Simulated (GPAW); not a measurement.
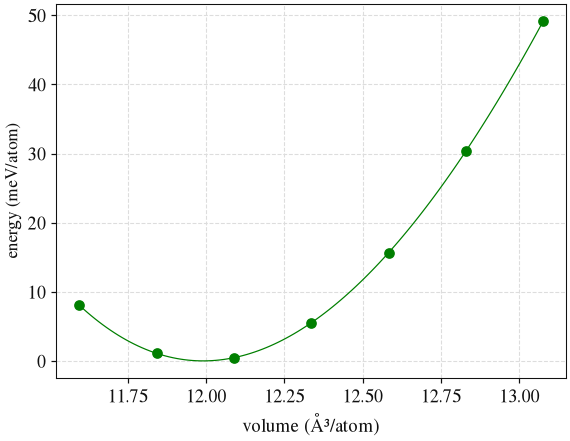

The plot gives the computed energy against volume.

Calculation (GPAW 26.7.0): PAW DFT in plane waves, on a grid or in atomic orbitals, collinear spins; energies at scaled volumes of the given cell, shape and fractions fixed, counted from the fit's minimum, third-order Birch-Murnaghan fit. Level: PBE, collinear spin.

### For which of these solids was it computed?
A. NiS, P6_3/mmc (No. 194)
B. MnSb, Fm-3m (No. 225)
C. VO₂, C2/m (No. 12)

C, VO₂: energy from 0.47 meV/atom to 49.12 meV/atom, V0 11.99 Å³/atom, B0 187 GPa. The others give: MnSb, energy from 0.32 meV/atom to 19.33 meV/atom, V0 21.58 Å³/atom, B0 62.3 GPa; NiS, energy from 0.05 meV/atom to 21.16 meV/atom, V0 13.52 Å³/atom, B0 138 GPa.

For NiS, limits of the calculation: the atomic fractions, and in a volume scan the shape, are frozen while scaling, which makes layered, chain and framework solids too stiff.

For VO₂, limits of the calculation: the atomic fractions, and in a volume scan the shape, are frozen while scaling, which makes layered, chain and framework solids too stiff.

Run times: 3 timed runs behind this (PBE equation of state; inputs of 2 to 4 atoms) needed 5.5 to 37 min of wall time each, on one thread of Arm Neoverse V1 or Arm Neoverse V2. The hosts were shared with other jobs, which can slow a run.
